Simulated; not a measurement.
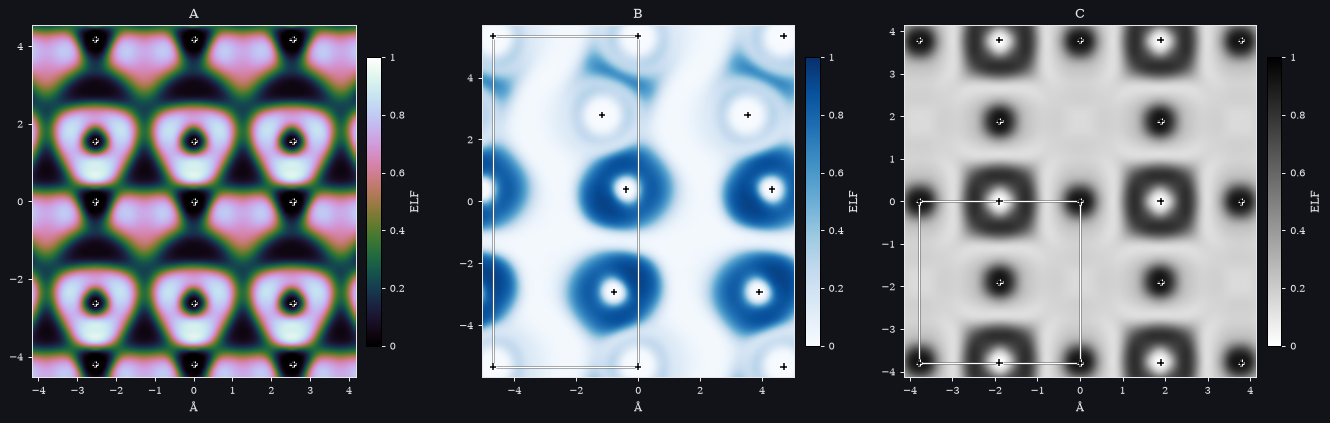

The ELF of 3 systems, each on a plane through atoms (crosses mark nuclei in the plane).

Level of theory: DFT, r2SCAN, plane waves, PAW.

System 1: InS, the (001) plane of the conventional cell. Space group Pnnm; started from the measured structure prototype, which need not be the ambient phase.

```
In S
1.0
     4.69769    0.00000    0.00000
     0.00000   10.67145    0.00000
     0.00000    0.00000    3.96438
In S
4 4
Direct
  0.12363 0.11937 0.00000
  0.87637 0.88063 0.00000
  0.62363 0.38063 0.50000
  0.37637 0.61937 0.50000
  0.95804 0.34449 0.00000
  0.04196 0.65551 0.00000
  0.45804 0.15551 0.50000
  0.54196 0.84449 0.50000
```

System 2: BN, the (010) plane of the conventional cell. Space group P6₃mc; started from the 4H polytype prototype, which need not be the ambient phase.

```yaml
crystal:
  lattice:
    - [2.54800, 0.00000, 0.00000]
    - [-1.27400, 2.20663, 0.00000]
    - [0.00000, 0.00000, 8.37536]
  atoms:
    - { symbol: B, position: [0.00000, 0.00000, 0.00039] }
    - { symbol: B, position: [0.33333, 0.66667, 0.24969] }
    - { symbol: B, position: [0.00000, 0.00000, 0.50039] }
    - { symbol: B, position: [0.66667, 0.33333, 0.74969] }
    - { symbol: N, position: [0.00000, 0.00000, 0.18699] }
    - { symbol: N, position: [0.33333, 0.66667, 0.43793] }
    - { symbol: N, position: [0.00000, 0.00000, 0.68699] }
    - { symbol: N, position: [0.66667, 0.33333, 0.93793] }
```

System 3: Cu₃N, the (001) plane of the conventional cell. Space group Pm-3m; started from the measured structure prototype, which need not be the ambient phase; computed without spin polarisation.

```cif
data_structure
_symmetry_space_group_name_H-M 'P 1'
_symmetry_Int_Tables_number 1
_cell_length_a 3.7894
_cell_length_b 3.7894
_cell_length_c 3.7894
_cell_angle_alpha 90.000
_cell_angle_beta 90.000
_cell_angle_gamma 90.000
_cell_volume 54.41
loop_
_atom_site_label
_atom_site_type_symbol
_atom_site_fract_x
_atom_site_fract_y
_atom_site_fract_z
_atom_site_occupancy
Cu1 Cu 0.50000 0.00000 0.00000 1
Cu2 Cu 0.00000 0.50000 0.00000 1
Cu3 Cu 0.00000 0.00000 0.50000 1
N1 N 0.00000 0.00000 0.00000 1
```

> Match each panel to its system.

Panel A is system 2, BN: the plane holds B and N. B–N (1.56 Å): the ELF peaks at about 0.95 between the atoms: a polar covalent bond. Panel B is system 1, InS: the plane holds In and S. In–S (2.53 Å): the ELF peaks at about 0.90 in the valence shell of S, 0.9 Å from its nucleus, and is about 0.45 at the midpoint. Panel C is system 3, Cu₃N: the plane holds Cu and N. Cu–N (1.89 Å): the ELF peaks at about 0.80 in the valence shell of N, 0.6 Å from its nucleus, and is about 0.30 at the midpoint.

Wall-clock times: r2SCAN single point (4 atoms), 3.4 s on 4 threads of Intel Xeon Platinum 8259CL (Skylake/Cascade Lake); r2SCAN relaxation (2 runs, 8 atoms), 16 to 55 s each on 4 threads of Intel Xeon Platinum 8488C (Sapphire Rapids). Launch command: `dft run input.yaml --threads 4 --pin off --max-ram 7372MiB --backend cpu --events-out ev --progress --plain --runs-dir out`. This isn't a like-for-like benchmark. The hosts were shared with other jobs. The program was a development build.
